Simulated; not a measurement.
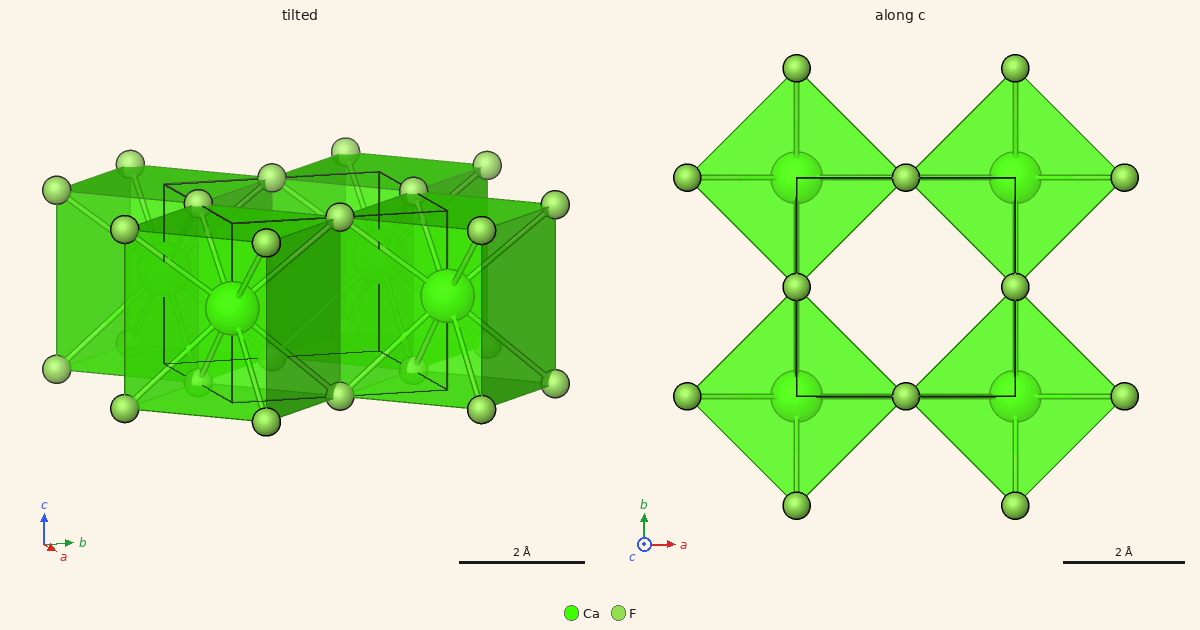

Polyhedral drawing of the structure, looking slightly off an axis and along the c axis. The wireframe shows the conventional unit cell. Some neighbours outside the box are added.

CaF₂, space group P4mm (No. 99), a = 3.62 Å, b = 3.62 Å, c = 2.92 Å, α = 90.00°, β = 90.00°, γ = 90.00°.

All computed values are from the program, DFT LDA, scalar-relativistic, plane waves, PAW. Settings: a kinetic-energy cutoff of 420 eV, k-points on a 6×6×8 grid, Gaussian smearing of 0.05 eV, no spin polarisation.

What is the band gap, if any?

An insulator at this level, with a gap of 4.91 eV on the k-mesh (the true edges may lie between mesh points, so the gap can be somewhat smaller).

Under what pressure is the structure?

The computed pressure is 0.3 GPa (compressed: it would expand).

The structure was taken from a structure listed in the Materials Project. The cell was then strained or its atoms displaced on purpose. The program was used for an electronic-structure calculation on it.

Cost: the LDA single point behind this (3 atoms in its input) took 7.6 s (wall time) on one thread of AMD EPYC (Zen 3), with a peak memory of 0.33 GiB. The host was shared, and the program was a development build.
